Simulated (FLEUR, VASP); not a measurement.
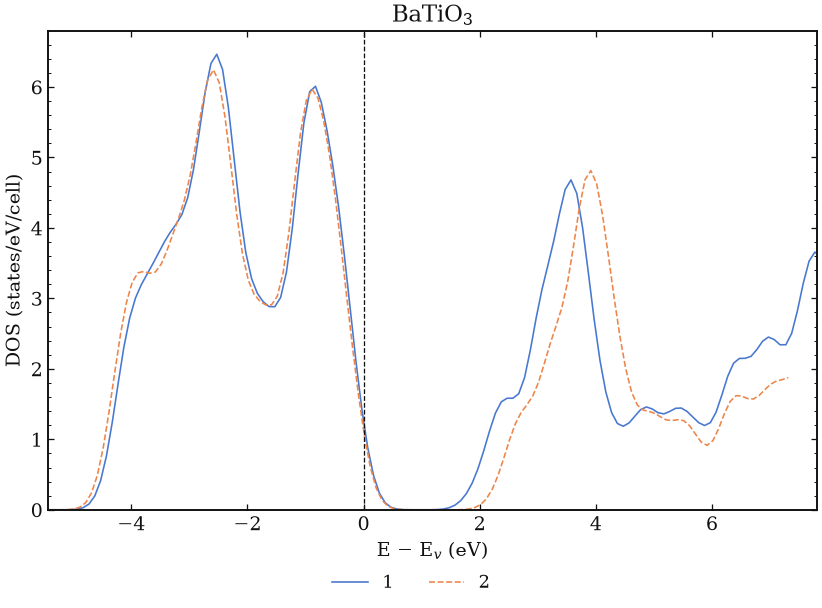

Total densities of states of BaTiO3, space group Amm2, 5 atoms in the primitive cell (a = 3.99 Å, b = 4.02 Å, c = 4.02 Å, α = 89.83°, β = 90.00°, γ = 90.00°), by two methods on the same cell. The DOS curves are built from the levels of the k mesh with Gaussians 0.55 eV wide, which also blur the band edges; ripples of that width can come from the mesh. Each is counted from its own valence-band top.

Which curve is which? The methods: r2SCAN (VASP), LDA (FLEUR).

Answer. 1 is LDA (FLEUR); 2 is r2SCAN (VASP). LDA (FLEUR) gives a gap of 1.82 eV and r2SCAN (VASP) gives a gap of 2.24 eV.

Settings. LDA (FLEUR): all-electron, no spin polarisation, no spin-orbit coupling, 7×7×7 k mesh, Fermi-Dirac smearing of 0.05 eV (FLEUR MaX-R8.1 (later development tree)). r2SCAN (VASP): VASP PAW PBE potentials, release 64 (Ba_sv, Ti_sv, O), no spin polarisation, no spin-orbit coupling, 8×8×8 k mesh, 520 eV cutoff, Gaussian smearing of 0.02 eV (VASP 6.6.1).

Gaps are the smallest over all k points computed. The two runs differ in program as well. LDA, GGA and most meta-GGA functionals understate gaps. r2SCAN (VASP): the PAW data sets were made with another functional.

Wall times: LDA band structure in FLEUR, 18 min on one thread. They ran on Intel Xeon 6975P-C (Granite Rapids). Each time covers all that its run computed. The hosts were shared with other jobs, which can slow a run.
